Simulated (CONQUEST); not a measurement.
**Single-point calculation, with input and output: Ni**

- system: Ni (2 atoms in the cell)
- method: Kohn-Sham DFT of a periodic cell, PBE, PseudoDojo NC PBE, spin-polarised (CONQUEST 1.3)

The structure derives from a Materials Project entry. It belongs to a series of runs on one base structure; here: atoms of the box moved at random by about 0.05 A.

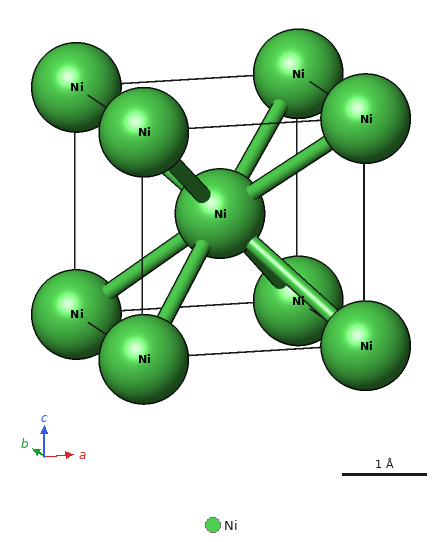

Figure 1. The structure as given in the input (ball-and-stick view of the cell of the calculation, seen slightly off an axis). Near neighbours in the crystal (not all of them lie inside the picture): Ni has 8 Ni at 2.36 to 2.43 Å.

**The input**
```
IO.Title Ni
IO.Coordinates coords.dat
IO.FractionalAtomicCoords T
IO.Iprint 2
IO.Iprint_init 1
General.NumberOfSpecies 1
General.PseudopotentialType hamann
AtomMove.TypeOfRun static
AtomMove.FullStress T
Grid.GridCutoff 150
DM.SolutionMethod diagon
Diag.MPMesh T
Diag.GammaCentred T
Diag.MPMeshX 10
Diag.MPMeshY 10
Diag.MPMeshZ 10
Diag.kT 0.00183747
minE.SCTolerance 1e-6
SC.MaxIters 100
IO.AtomChargeOutput T
Spin.SpinPolarised T
Spin.FixSpin F
SC.LinearMixingFactor 0.3
SC.MaxPulay 8
%block ChemicalSpeciesLabel
1 58.690 Ni
%endblock
%block Ni
Atom.SpinNeUp 9.5000
Atom.SpinNeDn 8.5000
%endblock
```

Run on 1 thread of Intel Xeon (Sapphire Rapids), 16 GiB of memory available, shared host.

Command:
```bash
OMP_NUM_THREADS=1 Conquest
```

**Log**
```
Simulation cell dimensions:     5.2297 a0 x     5.2297 a0 x     5.2297 a0

      Atomic coordinates (a0)
         Atom         X         Y         Z  Species
            1    0.0335    5.2163    5.2086        1
            2    2.6405    2.6563    2.6524        1

         Monkhorst-Pack mesh:  10 x  10 x  10 gamma-centred
        This calculation includes non-local pseudopotentials,
         with a maximum core radius of      6.62007507

    Job title: Ni
    Job to be run: static calculation

    Ground state search:
      Support functions represented with PAO basis
      1:1 PAO to SF mapping
      Spin-polarised electrons; population difference free
      Solving for the K matrix using diagonalisation
      Using Fermi-Dirac smearing

    Integration grid size:     32 x   32 x   32

    Integration grid spacing:  0.163 a0 x 0.163 a0 x 0.163 a0

    Number of species:  1
    --------------------------------------------------------
    |   #  mass (au)  Charge (e)  SF Rad (a0)  NSF  Label  |
    --------------------------------------------------------
    |   1     58.690      18.000        6.864   19  Ni     |
    --------------------------------------------------------
          SCF tolerance:                 0.00000100
          SCF iterations:               100

    The functional used will be GGA PBE96

           radial cut-off to be used is taken to be max PAO cut-off radius for this species:    6.620075

           greatest ang. mom. for making density from PAOs:  2
    Minimum blocs/proc is      512. Maximum blocs/proc is      512
    set_atom_dens: In set_atomic_density, electrons (spin=1):      19.000000000000
    set_atom_dens: In set_atomic_density, electrons (spin=2):      17.000000000000
 matrix_size & matrix_size_padH =           38          38

    Screened ion int: energy:    -282.002878106836 Ha

    new_SC_potl: Starting.  Tolerance:  0.10000E-05

    PulayMixSC: Starting Pulay mixing, A_up =  0.300 A_dn =  0.300
    PulayMixSC: Spin populations are to be relaxed.
          Harris-Foulkes Energy            :      -335.551726494073307 Ha
          GroundState Energy (E-(1/2)TS)   :      -335.552264850824486 Ha
          Free Energy (E-TS)               :      -335.552803207575664 Ha
          DFT Total Energy                 :      -335.549078954392485 Ha
          Total number of electrons        :        36.000000000000000
          Number of electrons spin up      :        19.000000000000007
          Number of electrons spin down    :        16.999999999999989
          Spin polarisation (NeUP - NeDN)  :         2.000000000000018
    PulayMixSC: Pulay iteration     1 residual:              0.43605E-02
          Harris-Foulkes Energy            :      -335.551392717051499 Ha
          GroundState Energy (E-(1/2)TS)   :      -335.551951888650706 Ha
          Free Energy (E-TS)               :      -335.552511060249913 Ha
          DFT Total Energy                 :      -335.552673283533863 Ha
          Total number of electrons        :        36.000004567513869
          Number of electrons spin up      :        18.891648896943821
          Number of electrons spin down    :        17.108355670570052
          Spin polarisation (NeUP - NeDN)  :         1.783293226373768
    PulayMixSC: Pulay iteration     2 residual:              0.28591E-02
          Harris-Foulkes Energy            :      -335.552709074019219 Ha
          GroundState Energy (E-(1/2)TS)   :      -335.553244630462871 Ha
          Free Energy (E-TS)               :      -335.553780186906579 Ha
          DFT Total Energy                 :      -335.553008738050380 Ha
          Total number of electrons        :        36.000011861084836
          Number of electrons spin up      :        18.729505392387807
          Number of electrons spin down    :        17.270506468697029
          Spin polarisation (NeUP - NeDN)  :         1.458998923690778
    PulayMixSC: Pulay iteration     3 residual:              0.11895E-02
          Harris-Foulkes Energy            :      -335.553111884937948 Ha
          GroundState Energy (E-(1/2)TS)   :      -335.553625103000911 Ha
          Free Energy (E-TS)               :      -335.554138321063817 Ha
          DFT Total Energy                 :      -335.553140385355448 Ha
          Total number of electrons        :        36.000016303026968
          Number of electrons spin up      :        18.611043519289336
          Number of electrons spin down    :        17.388972783737632
          Spin polarisation (NeUP - NeDN)  :         1.222070735551704
    PulayMixSC: Pulay iteration     4 residual:              0.31525E-03
          Harris-Foulkes Energy            :      -335.553205397999704 Ha
          GroundState Energy (E-(1/2)TS)   :      -335.553707426474034 Ha
          Free Energy (E-TS)               :      -335.554209454948364 Ha
          DFT Total Energy                 :      -335.552720412587121 Ha
          Total number of electrons        :        36.000015532077761
          Number of electrons spin up      :        18.571072293049276
          Number of electrons spin down    :        17.428943239028484
          Spin polarisation (NeUP - NeDN)  :         1.142129054020792
    PulayMixSC: Pulay iteration     5 residual:              0.34173E-03
          Harris-Foulkes Energy            :      -335.553182629392268 Ha
          GroundState Energy (E-(1/2)TS)   :      -335.553683217996536 Ha
          Free Energy (E-TS)               :      -335.554183806600747 Ha
          DFT Total Energy                 :      -335.553183729984426 Ha
          Total number of electrons        :        36.000015425171867
          Number of electrons spin up      :        18.567106707901690
          Number of electrons spin down    :        17.432908717270180
          Spin polarisation (NeUP - NeDN)  :         1.134197990631510
    PulayMixSC: Pulay iteration     6 residual:              0.10219E-03
          Harris-Foulkes Energy            :      -335.553189004918352 Ha
          GroundState Energy (E-(1/2)TS)   :      -335.553684446068530 Ha
          Free Energy (E-TS)               :      -335.554179887218766 Ha
          DFT Total Energy                 :      -335.553192589631351 Ha
          Total number of electrons        :        36.000015724942649
          Number of electrons spin up      :        18.528806326545521
          Number of electrons spin down    :        17.471209398397129
          Spin polarisation (NeUP - NeDN)  :         1.057596928148392
    PulayMixSC: Pulay iteration     7 residual:              0.12534E-03
          Harris-Foulkes Energy            :      -335.553190002722886 Ha
          GroundState Energy (E-(1/2)TS)   :      -335.553688874940917 Ha
          Free Energy (E-TS)               :      -335.554187747159006 Ha
          DFT Total Energy                 :      -335.553190249090676 Ha
          Total number of electrons        :        36.000015520164993
          Number of electrons spin up      :        18.550959806434879
          Number of electrons spin down    :        17.449055713730118
          Spin polarisation (NeUP - NeDN)  :         1.101904092704761
    PulayMixSC: Pulay iteration     8 residual:              0.15772E-04
          Harris-Foulkes Energy            :      -335.553188704825345 Ha
          GroundState Energy (E-(1/2)TS)   :      -335.553688355589884 Ha
          Free Energy (E-TS)               :      -335.554188006354480 Ha
          DFT Total Energy                 :      -335.553188784058364 Ha
          Total number of electrons        :        36.000015412426421
          Number of electrons spin up      :        18.553555635033327
          Number of electrons spin down    :        17.446459777393095
          Spin polarisation (NeUP - NeDN)  :         1.107095857640232
    PulayMixSC: Pulay iteration     9 residual:              0.13101E-04
          Harris-Foulkes Energy            :      -335.553188110640576 Ha
          GroundState Energy (E-(1/2)TS)   :      -335.553688178439984 Ha
          Free Energy (E-TS)               :      -335.554188246239448 Ha
          DFT Total Energy                 :      -335.553188108208417 Ha
          Total number of electrons        :        36.000015368573969
          Number of electrons spin up      :        18.551361015325085
          Number of electrons spin down    :        17.448654353248887
          Spin polarisation (NeUP - NeDN)  :         1.102706662076198
    PulayMixSC: Pulay iteration    10 residual:              0.79266E-05
          Harris-Foulkes Energy            :      -335.553186324056355 Ha
          GroundState Energy (E-(1/2)TS)   :      -335.553687206477662 Ha
          Free Energy (E-TS)               :      -335.554188088898968 Ha
          DFT Total Energy                 :      -335.553186325811737 Ha
          Total number of electrons        :        36.000015696813037
          Number of electrons spin up      :        18.552809571973341
          Number of electrons spin down    :        17.447206124839695
          Spin polarisation (NeUP - NeDN)  :         1.105603447133646
    PulayMixSC: Pulay iteration    11 residual:              0.21796E-05
          Harris-Foulkes Energy            :      -335.553186515488221 Ha
          GroundState Energy (E-(1/2)TS)   :      -335.553687342579508 Ha
          Free Energy (E-TS)               :      -335.554188169670738 Ha
          DFT Total Energy                 :      -335.553186516149367 Ha
          Total number of electrons        :        36.000015523459084
          Number of electrons spin up      :        18.552449645833107
          Number of electrons spin down    :        17.447565877625976
          Spin polarisation (NeUP - NeDN)  :         1.104883768207131
    PulayMixSC: Pulay iteration    12 residual:              0.59887E-06
    PulayMixSC: Reached SCF tolerance of  0.59887E-06 after     12 iterations
      | Number of electrons (u/d)=        18.552450       17.447566
      |* band energy as 2Tr[K.H] =       -54.635408925209845 Ha
      |  screened ion-ion energy =      -282.002878106836476 Ha
      |  Ha correction           =        -0.474311717616211 Ha
      |  XC correction           =         1.559412173273246 Ha
      | GS Energy as E-(1/2)TS   =      -335.553687342579508 Ha
      | Free Energy as E-TS      =      -335.554188169670738 Ha
      |* Harris-Foulkes energy   =      -335.553186515488221 Ha
      |* DFT total energy        =      -335.553186516149367 Ha
      |  estimated accuracy      =         0.000000000661146 Ha

    force: Forces on atoms (Ha/a0)
    force:  Atom   X              Y              Z
    force:     1  -0.0006460952   0.0050780378   0.0054211104
    force:     2   0.0007583117  -0.0050390152  -0.0054098274

    force: Maximum force :        0.00542111(Ha/a0) on atom         1 in z direction
    force: Force Residual:        0.00744397 Ha/a0
    force: Total stress:         -9.86707453     0.03157241     0.02581049 GPa
                             0.03157241    -9.83930367    -0.18426325
                             0.02581049    -0.18426325    -9.83689270
    force: Average pressure:      9.84775697 GPa

    force: Finished force
    get_E_and_F: Change in energy during last step of electronic optimisation: -0.19143E-06

    BIBLIOGRAPHY: Please consider citing the following references in the conquest.bib file

    CONQUEST:         Bowler2002pt, Miyazaki2004, Nakata2020
    Basis:            Bowler2019
    DM:               Bowler:2006xr
    Pseudopotentials: Hamann2013, Bowler2019
    XC functional:    Perdew1996
```

**File coords.dat**
```
    5.2296865454     0.0000000000     0.0000000000
    0.0000000000     5.2296865454     0.0000000000
    0.0000000000     0.0000000000     5.2296865454
2
  0.0064150000  -0.0025670000  -0.0040310000 1 T T T
  0.5049080000   0.5079180000   0.5071910000 1 T T T
```

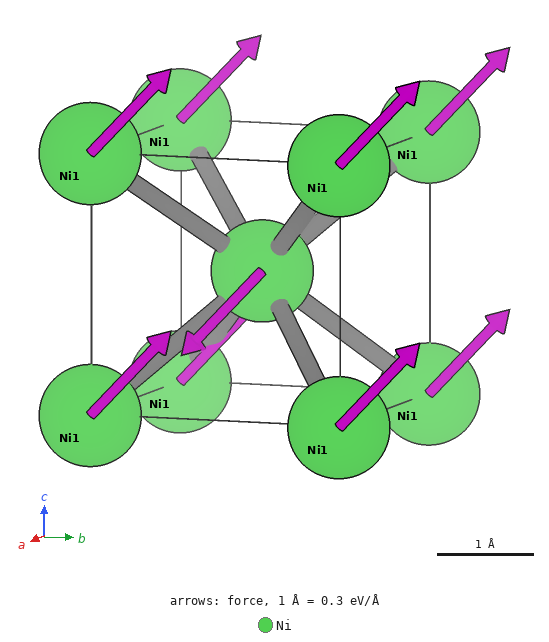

Figure 2. Forces on the atoms as pink arrows (ball-and-stick view of the cell of the calculation, seen slightly off an axis; atoms are numbered from 1 in the order of the input). The largest act on Ni1, Ni2 (0.38 eV/Å). The geometry is not a stationary point of this energy.

**Summary**

```csv
quantity,value
outcome,converged
space group (tolerance 0.01 Å),Cmcm (63)
electrons treated,36
free energy,−9130.8946 eV
Fermi energy,−7.489 eV
gap on the k-point mesh,none (metallic)
net moment of the cell,1.10 μB
pressure,9.85 GPa
largest force (length of the vector),0.383 eV/Å
wall time,6.5 min
peak memory,0.61 GiB
```

**Notes**

The cell is under a pressure of 9.8 GPa at this level, so it is not at its volume of zero pressure.
